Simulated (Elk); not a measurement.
Run report: TaN, density-of-states calculation (part 1 of 2)

- system: TaN (8 atoms in the cell)
- method: DFT, LDA (Perdew-Wang), all-electron APW+lo, Dirac cores, scalar-relativistic bands, no spin polarisation (Elk 11.2.3 (patched build))

The structure derives from an entry of the Crystallography Open Database.

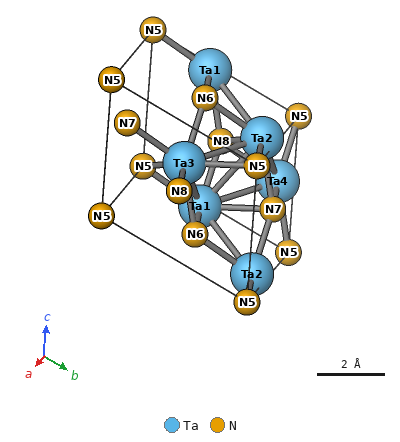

**Figure 1.** The structure as given in the input (ball-and-stick view of the cell of the calculation, seen slightly off an axis; atoms are numbered from 1 in the order of the input). An atom can appear more than once, as a periodic image. Near neighbours in the periodic cell (some may lie outside the picture): Ta has 6 N at 2.23 Å and 8 Ta at 2.88 to 2.94 Å; N has 6 Ta at 2.23 Å.

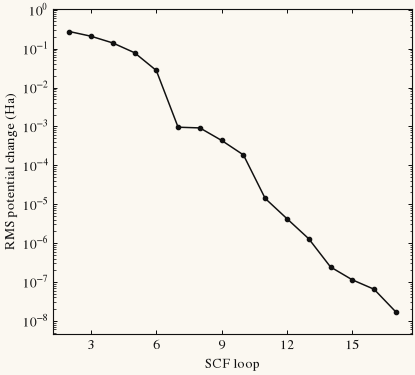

**Figure 2.** Convergence of the self-consistent field: RMS potential change against the SCF loop. The residual falls at every step.

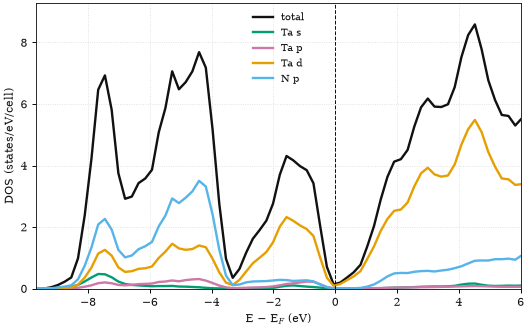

**Figure 3.** Density of states (resolved by atom and angular momentum inside the muffin-tin spheres), with energies from the Fermi level.

These pictures come from the run below.

**Input (elk.in)**
```
tasks
  0
  10

xctype
  3

rgkmax
  7.0

gmaxvr
  12.0

lmaxapw
  8

lmaxo
  6

lmaxi
  3

nrmtscf
  1.5

nempty
  10

epspot
  1e-06

epsengy
  1e-05

maxscl
  120

lradstp
  4

swidth
  0.001

sppath
  './'

avec
  -8.32802303123 4.80818633886 5.44808041730
  8.32802303123 -4.80818633886 5.44808041730
  2.77600767708 4.80818633886 -5.44808041730

atoms
  2
  'Ta.in'
  4
  0.083333333000 0.416666667000 -0.000000000000   0.000 0.000 0.000
  0.583333333000 0.916666667000 -0.000000000000   0.000 0.000 0.000
  0.583333333000 0.416666667000 0.500000000000   0.000 0.000 0.000
  0.083333333000 0.916666667000 0.500000000000   0.000 0.000 0.000
  'N.in'
  4
  0.000000000000 0.000000000000 0.000000000000   0.000 0.000 0.000
  0.500000000000 0.500000000000 0.000000000000   0.000 0.000 0.000
  0.500000000000 0.000000000000 0.500000000000   0.000 0.000 0.000
  0.000000000000 0.500000000000 0.500000000000   0.000 0.000 0.000

ngridk
  7 7 7

wplot
  150 100 1
  -0.45 0.75
```

**Species file Ta.in**
```
 'Ta'                                       : spsymb
 'tantalum'                                 : spname
  -73.0000                                  : spzn
   329847.8435                              : spmass
  0.234082E-06    2.4300    44.8877    700    : rminsp, rmt, rmaxsp, nrmt
  21                                        : nstsp
   1   0   1   2.00000  T                   : nsp, lsp, ksp, occsp, spcore
   2   0   1   2.00000  T
   2   1   1   2.00000  T
   2   1   2   4.00000  T
   3   0   1   2.00000  T
   3   1   1   2.00000  T
   3   1   2   4.00000  T
   3   2   2   4.00000  T
   3   2   3   6.00000  T
   4   0   1   2.00000  T
   4   1   1   2.00000  T
   4   1   2   4.00000  T
   4   2   2   4.00000  T
   4   2   3   6.00000  T
   4   3   3   6.00000  F
   4   3   4   8.00000  F
   5   0   1   2.00000  F
   5   1   1   2.00000  F
   5   1   2   4.00000  F
   5   2   2   3.00000  F
   6   0   1   2.00000  F
   1                                        : apword
    0.1500   0  F                           : apwe0, apwdm, apwve
   0                                        : nlx
   7                                        : nlorb
   0   2                                    : lorbl, lorbord
    0.1500   0  F                           : lorbe0, lorbdm, lorbve
    0.1500   1  F
   1   2                                    : lorbl, lorbord
    0.1500   0  F                           : lorbe0, lorbdm, lorbve
    0.1500   1  F
   2   2                                    : lorbl, lorbord
    0.1500   0  F                           : lorbe0, lorbdm, lorbve
    0.1500   1  F
   3   2                                    : lorbl, lorbord
    0.1500   0  F                           : lorbe0, lorbdm, lorbve
    0.1500   1  F
   3   2                                    : lorbl, lorbord
    0.1500   0  F                           : lorbe0, lorbdm, lorbve
   -0.8655   0  T
   0   2                                    : lorbl, lorbord
    0.1500   0  F                           : lorbe0, lorbdm, lorbve
   -2.6690   0  T
   1   2                                    : lorbl, lorbord
    0.1500   0  F                           : lorbe0, lorbdm, lorbve
   -1.3498   0  T
```

**Species file N.in**
```
 'N'                                        : spsymb
 'nitrogen'                                 : spname
  -7.00000                                  : spzn
   25532.65216                              : spmass
  0.755929E-06    1.5600    34.9411    300    : rminsp, rmt, rmaxsp, nrmt
   4                                        : nstsp
   1   0   1   2.00000  T                   : nsp, lsp, ksp, occsp, spcore
   2   0   1   2.00000  F
   2   1   1   1.00000  F
   2   1   2   2.00000  F
   1                                        : apword
    0.1500   0  F                           : apwe0, apwdm, apwve
   0                                        : nlx
   3                                        : nlorb
   0   2                                    : lorbl, lorbord
    0.1500   0  F                           : lorbe0, lorbdm, lorbve
    0.1500   1  F
   1   2                                    : lorbl, lorbord
    0.1500   0  F                           : lorbe0, lorbdm, lorbve
    0.1500   1  F
   0   2                                    : lorbl, lorbord
    0.1500   0  F                           : lorbe0, lorbdm, lorbve
   -0.6770   0  T
```

Command:
```bash
OMP_NUM_THREADS=2 elk
```

**Standard output**
```
┌─────────────────────────────────┐
│ Elk code version 11.2.3 started │
└─────────────────────────────────┘

┌──────────────────┐
│ Current task : 0 │
└──────────────────┘

Info(findsymcrys): atomic basis shift (lattice) :
  0.9166666670      0.5833333330       0.000000000
See GEOMETRY.OUT for new atomic positions

┌───────────────────┐
│ Current task : 10 │
└───────────────────┘

Info(writedos):
 Total density of states written to TDOS.OUT

 Partial density of states written to PDOS_Sss_Aaaaa.OUT
 for all species and atoms

 Spin-quantisation axis :    0.000000000       0.000000000       1.000000000

 Eigenvalues of a random matrix symmetrised with the site
 symmetries in the Yₗₘ basis written to ELMIREP.OUT for all
 species and atoms. Degenerate eigenvalues correspond to
 irreducible representations of each site symmetry group

 Interstitial density of states written to IDOS.OUT

 Fermi energy is at zero in plots

 DOS units are states/Hartree/unit cell

┌──────────────────┐
│ Elk code stopped │
└──────────────────┘
```

**INFO.OUT (set-up, first and last loops)**
```
┌─────────────────────────┐
│ Elk code version 11.2.3 │
└─────────────────────────┘

All units are atomic (Hartree, Bohr, etc.)

┌─────────────────────────────────────────────────┐
│ Ground-state run starting from atomic densities │
└─────────────────────────────────────────────────┘

Lattice vectors :
  -8.328023031       4.808186339       5.448080417
   8.328023031      -4.808186339       5.448080417
   2.776007677       4.808186339      -5.448080417

Reciprocal lattice vectors :
 -0.2702701732E-17  0.6533841312      0.5766421222
  0.5658472560      0.3266920656      0.5766421222
  0.5658472560      0.9800761968     -0.1121929094E-16

Unit cell volume      :    581.7487375
Brillouin zone volume :   0.4263871969

Muffin-tin inner radius fraction :   0.1000000000E-01

Nuclei treated as point charges

Species : 1 (Ta)
 parameters loaded from : Ta.in
 name : tantalum
 nuclear charge    :   -73.00000000
 electronic charge :    73.00000000
 atomic mass :    329847.8435
 muffin-tin radius :    2.430000000
 number of radial points in muffin-tin :   1049
 inner part over the whole radius :   0.9909011364E-02
 number on inner part of muffin-tin    :    757
 approximate nuclear radius :   0.1005189763E-03
 number of mesh points to nuclear radius :    410
 atomic positions (lattice), magnetic fields (Cartesian) :
  1 :   0.00000000  0.00000000  0.00000000    0.00000000  0.00000000  0.00000000
  2 :   0.50000000  0.50000000  0.00000000    0.00000000  0.00000000  0.00000000
  3 :   0.50000000  0.00000000  0.50000000    0.00000000  0.00000000  0.00000000
  4 :   0.00000000  0.50000000  0.50000000    0.00000000  0.00000000  0.00000000

Species : 2 (N)
 parameters loaded from : N.in
 name : nitrogen
 nuclear charge    :   -7.000000000
 electronic charge :    7.000000000
 atomic mass :    25532.65216
 muffin-tin radius :    1.560000000
 number of radial points in muffin-tin :    449
 inner part over the whole radius :   0.9367967150E-02
 number on inner part of muffin-tin    :    309
 approximate nuclear radius :   0.4939692610E-04
 number of mesh points to nuclear radius :    138
 atomic positions (lattice), magnetic fields (Cartesian) :
  1 :   0.91666667  0.58333333  0.00000000    0.00000000  0.00000000  0.00000000
  2 :   0.41666667  0.08333333  0.00000000    0.00000000  0.00000000  0.00000000
  3 :   0.41666667  0.58333333  0.50000000    0.00000000  0.00000000  0.00000000
  4 :   0.91666667  0.08333333  0.50000000    0.00000000  0.00000000  0.00000000

Total number of atoms per unit cell :    8
Total muffin-tin volume :    304.0278050
 ratio of muffin-tin to unit cell volume :   0.5226101672

Spin treatment :
 spin-unpolarised

Number of Bravais lattice symmetries :    8
Number of crystal symmetries         :   16
Crystal has no inversion symmetry
Complex Hermitian eigensolver will be used

k-point grid :      7     7     7
k-point offset :    0.000000000       0.000000000       0.000000000
k-point set is reduced with full crystal symmetry group
Total number of k-points :      112

Muffin-tin radius times maximum |G+k| :    7.000000000
 using average radius
Maximum |G+k| for APW functions       :    3.508771930
Maximum (1/2)|G+k|²                   :    6.155740228
Maximum |G| for potential and density :    12.00000000
Constant for pseudocharge density :    7
 order of it for each species :   14  14
 order of it for pair densities of each species (exact exchange by exxq0 0: 14) :   14   4
Radial integration step length :    4

G-vector grid sizes :     45    45    30
Number of G-vectors :    16953

Maximum angular momentum used for
 APW functions            :    8
 outer part of muffin-tin :    6
 inner part of muffin-tin :    3

Total nuclear charge    :   -320.0000000
Total core charge       :    192.0000000
Total valence charge    :    128.0000000
Total excess charge     :    0.000000000
Total electronic charge :    320.0000000

Effective Wigner radius, rₛ :   0.7571215725

Number of empty states         :     80
Total number of valence states :    145
Total number of core states    :    192

Third-order local-orbitals added for an l without core states : T
Total number of local-orbitals :    168

Exchange-correlation functional :      3     0     0
 Perdew-Wang/Ceperley-Alder, Phys. Rev. B 45, 13244 (1992)
 gradient requirement :    0
 local density approximation (LDA)

Smearing type :    3
 Fermi-Dirac
Smearing width :   0.1000000000E-02
Effective electronic temperature (K) :    315.7750248

Mixing type :    3
 Broyden mixing, J. Phys. A: Math. Gen. 17, L317 (1984)

Kohn-Sham potential initialised from atomic data

┌──────────────────────────────┐
│ Self-consistent loop started │
└──────────────────────────────┘

┌─────────────────┐
│ Loop number : 1 │
└─────────────────┘

Energies :
 Fermi                       :     0.38045807412141
 sum of occupied eigenvalues :     -38310.732048631
 electron kinetic            :      70298.541701079
 core electron kinetic       :      67918.048239088
 Coulomb                     :     -131726.93806303
 Coulomb potential           :     -106972.29783606
 nuclear-nuclear             :     -6122.0278183121
 electron-nuclear            :     -144363.51195067
 Hartree                     :      18758.601705959
 Madelung                    :     -78240.789144995
 xc potential                :     -1636.9759136450
 exchange                    :     -1226.8676608501
 correlation                 :     -32.117969384551
 electron entropic           :    -0.16904586823287E-04
 total energy                :     -62687.382009087
```

Time and hardware: the Elk run behind this (8 atoms in its input) took 4.9 min on 2 threads of Intel Xeon 6975P-C (Granite Rapids). The host was shared with other jobs, which can slow a run.
